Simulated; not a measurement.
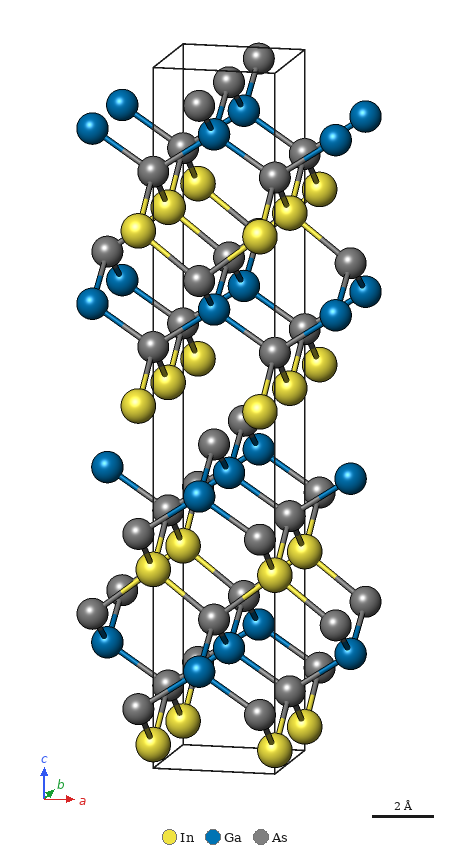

Ball-and-stick drawing of the structure, looking slightly off an axis. The frame is the conventional unit cell; atoms at its boundary are shown with their periodic copies. Bonded atoms from the next cells complete the picture. Cell: a = 4.153 Å, b = 4.153 Å, c = 23.689 Å, α = 90.00°, β = 90.00°, γ = 90.00°.

Caption:

The structure is one of InGaAs2. The lattice is base-centred orthorhombic and the space group Amm2 (No. 38). Counting shared atoms by their share gives 4 In, 4 Ga, 8 As, or 16 atoms. By the bonds in the drawing, the coordination numbers are In 2 to 4 (mean 3.0), Ga 4 and As 2 to 4 (mean 3.5).

The initial geometry was a structure listed in the Materials Project. The cell was then strained or its atoms displaced on purpose. It went into a calculation with the program.

At this level of theory the run's own cell isn't at rest (force components up to 1.0 eV/Å), so its distances can differ from those at equilibrium, the more so the softer the solid.

The r2SCAN single point behind this (8 atoms in its input) took 56 s on 2 threads of Intel Xeon Platinum 8488C (Sapphire Rapids), with a peak memory of 1.4 GiB. The host was shared, so the time is rough. The program was a development build.
